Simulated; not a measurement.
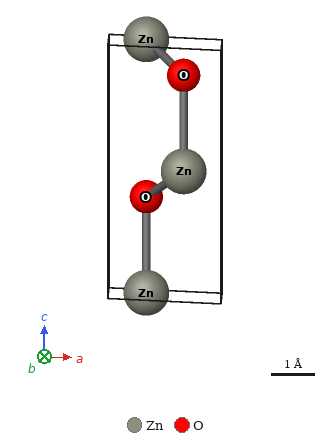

**Figure 1.** The input geometry (ball-and-stick view of the cell of the calculation, seen at an oblique angle). Near neighbours in the crystal (not all of them lie inside the picture): Zn has 4 O at 1.92 to 2.27 Å; O has 4 Zn at 1.92 to 2.27 Å.

## Single-point calculation, with input and output: ZnO

- system: ZnO (P6₃mc, 4 atoms in the cell)
- method: DFT, PBE, plane waves, PAW, no spin polarisation

The structure derives from an entry of the Crystallography Open Database. Some settings of this run were made unusual or wrong on purpose.

The input:
```yaml
crystal:
  lattice:
    - [3.0861044315, 0.0, 0.0]
    - [-1.5430522157, 2.6726448364, 0.0]
    - [0.0, 0.0, 5.977231774]
  atoms:
    - { symbol: Zn, position: [0.3333333333, 0.6666666667, 0.0015026883] }
    - { symbol: Zn, position: [0.6666666667, 0.3333333333, 0.5015026883] }
    - { symbol: O, position: [0.3333333333, 0.6666666667, 0.3805973117] }
    - { symbol: O, position: [0.6666666667, 0.3333333333, 0.8805973117] }
basis:
  ecutwfc: 420
kpoints:
  mp_grid: { grid: [1, 1, 1] }
hamiltonian:
  xc: pbe
scf:
  occupations: { method: gaussian, width: 0.05 }
  max_iter: 100
output:
  forces: true
  eigenvalues: true
  stress: true
```

Machine: 1 thread of Intel Xeon (Sapphire Rapids), 32 GiB of memory available, shared host.

Command:
```bash
dft run input.yaml --threads 1 --pin off --max-ram 2560MiB --backend cpu --events-out ev --progress --plain --runs-dir out
```

The program's output:
```
Engine: dft, x86_64-unknown-linux-gnu
Pseudopotentials: kind: paw
Pseudopotential: Zn, paw, valence charge 12, recommended cutoff 420 eV (normal), Zn.paw
Pseudopotential: O, paw, valence charge 6, recommended cutoff 420 eV (normal), O.paw
Functional definition: PBE
  parameter kappa = 0.804
  parameter beta = 0.06672455060314922
  exchange = pbe_x(kappa = kappa, mu = beta*pi^2/3)
  correlation = pbe_c(beta = beta)
Crystal: 4 atoms, lattice volume = 49.301 Å³
Basis set: ecut = 420 eV, 967 PW (Γ), exchange–correlation on 48×48×80 points (8 copies of the dense FFT grid, shifted against one another)
Bands: 22, of which v1, the nominal top of the filled ones, is band 18 counted from 1 (17 counted from 0)
Symmetry: 12 space group operations
Space group: P63mc (ITA 186), of the structure as read, at distance tolerance 3.7e-5 Å
k-points: 1
Non-local potential: Zn, projectors of the file, l = 0: 2, l = 1: 2, l = 2: 3, l = 3: 1
Non-local potential: O, projectors of the file, l = 0: 2, l = 1: 2, l = 2: 1
PAW form: soft (Blöchl's): semilocal exchange-correlation on the pseudo side does not see the compensation charge
PAW one-centre angular grid: Zn, 590 points (default); XC on 64 Gauss nodes
PAW one-centre angular grid: O, 110 points (default); XC on 64 Gauss nodes
Initial density: superposition of atomic densities (neutral atoms: chi_scale 0, normalization atom), corrected by the library's trained network
Initial wavefunctions: pseudopotential atomic-orbital guess
Functional: x = pbe(κ = 0.804, μ = 0.2195149727645171), c = pbe(β = 0.06672455060314922)
SCF iter   1: F=—  HF=-7763.592802 eV  |F-HF|=—  |Δ(HF+E_count)|=         —  Δρ=1.08e-1  dr2=3.49e0  ethr=1.77e-3  ⟨swp⟩=6.0  Hψ=99  notcnv=0
preconditioner: auto → Resta (q_TF=auto, 2.589 Å⁻¹)  ε∞=9.2  [insulator: Δε(μ)=0.308 eV  Ē_g=11.110 eV  σ=0.050 eV  W_gap=1.00  n_scr=22 (ndim 8)  ℏωp=31.7 eV  f_vac=0.032  D(μ)=0.00/eV (n_scr^D=0)  ε∞_Penn≈9.2]
SCF iter   2: F=—  HF=-7763.628725 eV  |F-HF|=—  |Δ(HF+E_count)|=   3.59e-2  Δρ=7.90e-2  dr2=3.18e0  ethr=1.77e-3  ⟨swp⟩=3.0  Hψ=55  notcnv=0  defer=1
preconditioner: auto → LDOS  [metal: Δε(μ)=0.000 eV  Ē_g=11.144 eV  σ=0.050 eV  W_gap=0.00  n_scr=22 (ndim 8)  ℏωp=31.7 eV  f_vac=0.035  D(μ)=45.14/eV (n_scr^D=1788)  β→1.0]
SCF iter   3: F=—  HF=-7762.998957 eV  |F-HF|=—  |Δ(HF+E_count)|=   6.30e-1  Δρ=2.89e-2  dr2=3.37e-1  ethr=1.77e-3  ⟨swp⟩=2.0  Hψ=51  notcnv=0
SCF iter   4: F=—  HF=-7763.263177 eV  |F-HF|=—  |Δ(HF+E_count)|=   2.64e-1  Δρ=7.69e-2  dr2=2.54e0  ethr=9.35e-4  ⟨swp⟩=2.0  Hψ=37  notcnv=0  recentre
SCF iter   5: F=—  HF=-7763.039023 eV  |F-HF|=—  |Δ(HF+E_count)|=   2.24e-1  Δρ=5.11e-2  dr2=1.11e0  ethr=9.35e-4  ⟨swp⟩=2.0  Hψ=51  notcnv=0
SCF iter   6: F=—  HF=-7763.048958 eV  |F-HF|=—  |Δ(HF+E_count)|=   9.93e-3  Δρ=5.76e-2  dr2=1.28e0  ethr=9.35e-4  ⟨swp⟩=2.0  Hψ=25  notcnv=0
SCF iter   7: F=—  HF=-7763.010113 eV  |F-HF|=—  |Δ(HF+E_count)|=   3.88e-2  Δρ=3.58e-2  dr2=5.09e-1  ethr=9.35e-4  ⟨swp⟩=2.0  Hψ=31  notcnv=0
SCF iter   8: F=—  HF=-7762.996009 eV  |F-HF|=—  |Δ(HF+E_count)|=   1.41e-2  Δρ=2.09e-3  dr2=1.63e-3  ethr=9.35e-4  ⟨swp⟩=2.0  Hψ=23  notcnv=0
SCF iter   9: F=—  HF=-7762.996588 eV  |F-HF|=—  |Δ(HF+E_count)|=   5.79e-4  Δρ=5.23e-3  dr2=1.07e-2  ethr=4.53e-6  ⟨swp⟩=1.0  Hψ=22  notcnv=0
SCF iter  10: F=—  HF=-7762.996326 eV  |F-HF|=—  |Δ(HF+E_count)|=   2.62e-4  Δρ=8.58e-4  dr2=2.77e-4  ethr=4.53e-6  ⟨swp⟩=1.0  Hψ=22  notcnv=0
SCF iter  11: F=—  HF=-7762.996335 eV  |F-HF|=—  |Δ(HF+E_count)|=   8.48e-6  Δρ=6.39e-4  dr2=1.55e-4  ethr=7.69e-7  ⟨swp⟩=1.0  Hψ=22  notcnv=0
SCF iter  12: F=—  HF=-7762.996331 eV  |F-HF|=—  |Δ(HF+E_count)|=   4.11e-6  Δρ=6.49e-5  dr2=1.12e-6  ethr=4.29e-7  ⟨swp⟩=1.0  Hψ=22  notcnv=0
SCF iter  13: F=—  HF=-7762.996417 eV  |F-HF|=—  |Δ(HF+E_count)|=   8.66e-5  Δρ=1.00e-4  dr2=3.97e-6  ethr=3.12e-9  ⟨swp⟩=2.0  Hψ=41  notcnv=0
SCF iter  14: F=—  HF=-7762.996418 eV  |F-HF|=—  |Δ(HF+E_count)|=   1.80e-7  Δρ=2.08e-5  dr2=1.28e-7  ethr=3.12e-9  ⟨swp⟩=1.0  Hψ=22  notcnv=0
SCF iter  15: F=-7762.996418 eV  HF=-7762.996418 eV  |F-HF|=6.45e-9  |Δ(HF+E_count)|=   1.35e-7  Δρ=7.01e-6  dr2=1.45e-8  ethr=2.78e-10  ⟨swp⟩=4.0  Hψ=76  notcnv=0
SCF 1 converged in 15 iterations: F = -7762.996418 eV  dr2 = 1.45e-8
  greatest PAW one-centre occupation: 0.991 electrons in one spin orbital (limit 2), on the Zn atom at site 1 (counted from 0), in its partial waves of l = 2
```

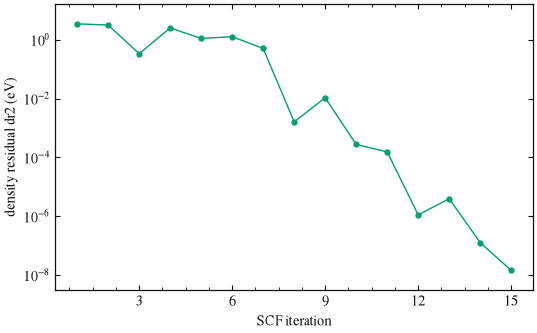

**Figure 2.** Convergence of the self-consistent field: density residual dr2 against the SCF iteration. The residual falls unevenly and jumps up by a factor of two or more 3 times on the way down.

```
SCF converged after 15 iterations
Free energy (F): -7762.996418 eV
Harris-Foulkes:  -7762.996418 eV  (|F-HF|=6.45e-9)
Internal energy: -7762.921464 eV  (E = F + TS)
E sigma→0 (E₀):  -7762.958941 eV
Entropy (-TS):   -0.074953 eV (-18.738 meV/atom)
Fermi energy:    7.307704 eV
--- Per-component energies (eV) ---
  E_band       = 54.858986
  E_kinetic    = 622.859850
  E_local      = -4093.742614  (includes V_loc(G=0)·N_el)
  E_nonlocal   = 1334.435501
  E_hartree    = 1677.148468
  E_xc         = -419.412034
  E_vxc        = -289.023443  (∫ρ·V_xc dr)
  E_paw        = -3978.238091  (= ΣΔE_a)
  E_vpaw       = -873.963778  (= ΣTr[D̂ρ^β])
  E_aug_tail   = 0.004370  (compensation charges beyond the density's cutoff)
  E_ewald      = -2905.976915
  E_smearing   = -0.074953  (= −TS)
  E_closure    = -0.000000  (closes the sum)
  Σ components = -7762.996418   (vs F -7762.996418, Δ=0.00e0)
--- Forces (eV/Å), atoms counted from 1 ---
  atom   1  Zn     0.00000000     0.00000000     3.14151322
  atom   2  Zn    -0.00000000     0.00000000     3.14151322
  atom   3  O     -0.00000000     0.00000000    -3.14154113
  atom   4  O      0.00000000    -0.00000000    -3.14154113
  max |Σ_I F_I| component: 5.58e-5 eV/Å
--- Stress (GPa, compression-positive) ---
       37.478927      -0.000000      -0.000000
       -0.000000      37.478927      -0.000000
        0.000000       0.000000      34.020790
  P = ⅓ Tr σ = 36.3262 GPa (363.262 kbar)
--- Band table (eV) ---
  k-point 0: bands = ["-10.7581", "-10.3214", "0.6203", "0.6203", "0.6978", "0.6978", "0.7650", "0.9300", "1.6526", "1.6526", "1.7439", "1.7439", "2.5294", "6.4889", "6.8922", "6.8922", "7.2862", "7.2862", "7.3038", "12.1449", "13.8871", "17.9469"]
```

Outcome:

```json
{"quantity": "outcome", "value": "converged"}
{"quantity": "space group (tolerance 0.01 Å)", "value": "P6₃mc (186)"}
{"quantity": "electrons treated", "value": "36"}
{"quantity": "free energy", "value": "−7762.9964 eV"}
{"quantity": "Fermi energy", "value": "7.308 eV"}
{"quantity": "gap on the k-point mesh", "value": "none (metallic)"}
{"quantity": "pressure", "value": "36.33 GPa"}
{"quantity": "largest force (length of the vector)", "value": "3.142 eV/Å"}
{"quantity": "wall time", "value": "0.6 s"}
{"quantity": "peak memory", "value": "0.33 GiB"}
```

A setting was made wrong on purpose: one k-point for a small cell (`kpoints.mp_grid.grid`). One point cannot sample the zone of a small cell. The program still converged; that alone doesn't make its numbers results for the intended system.
